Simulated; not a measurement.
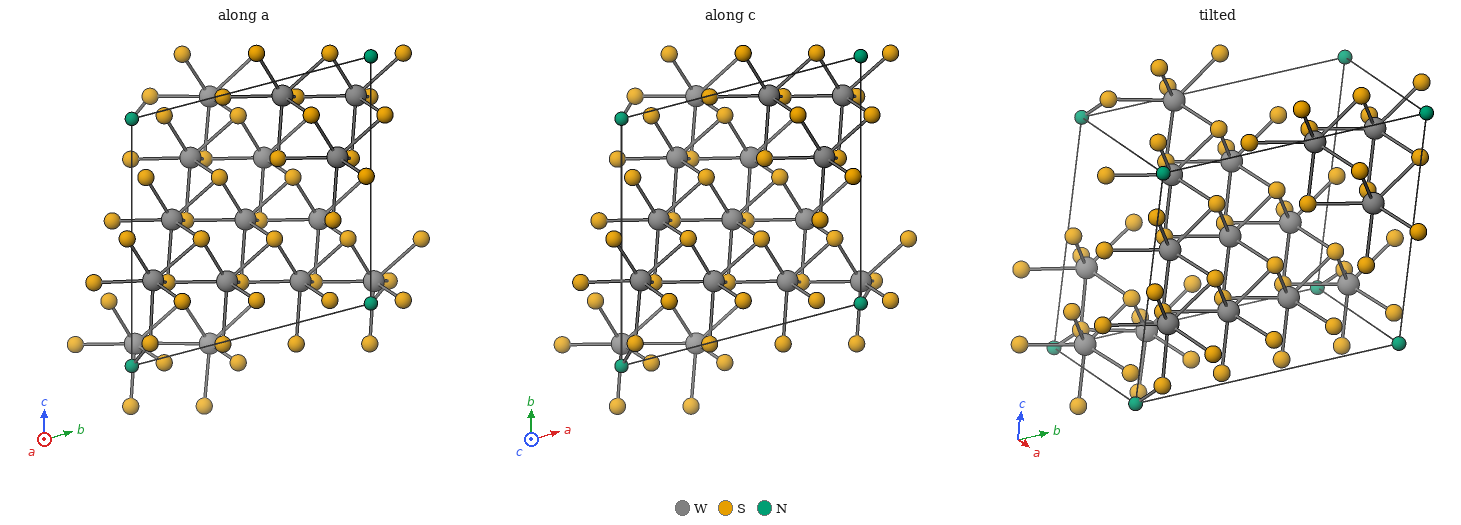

A ball-and-stick rendering, viewed along the a axis, along the c axis and slightly off an axis. The box is the simulation cell; atoms on or close to its faces, edges and corners are drawn wherever they repeat. A few atoms beyond the faces are included.

Describe the arrangement of the atoms.

- Formula: W₁₃S₂₆N.
- The space group is P1: only translations remain.
- Counting shared atoms by their share gives 13 W, 26 S, 1 N, or 40 atoms.
- About every W there are six S in a trigonal prismatic arrangement. N is linked to one S. Some metal-metal contacts may not be counted.
- The contacts within bonding distance build W13S26N layers parallel to (111).

It goes back to a structure listed in the Materials Project, repeated into a supercell with a point defect put in. The atoms were relaxed in a fixed cell with DFT PBE, scalar-relativistic, plane waves, PAW.

The PBE relaxation behind this (40 atoms in its input) took 65 min on 4 threads of Intel Xeon at 2.5 GHz (Skylake/Cascade Lake), with a peak memory of 3.9 GiB. The host was shared with other jobs. The program was a development build.
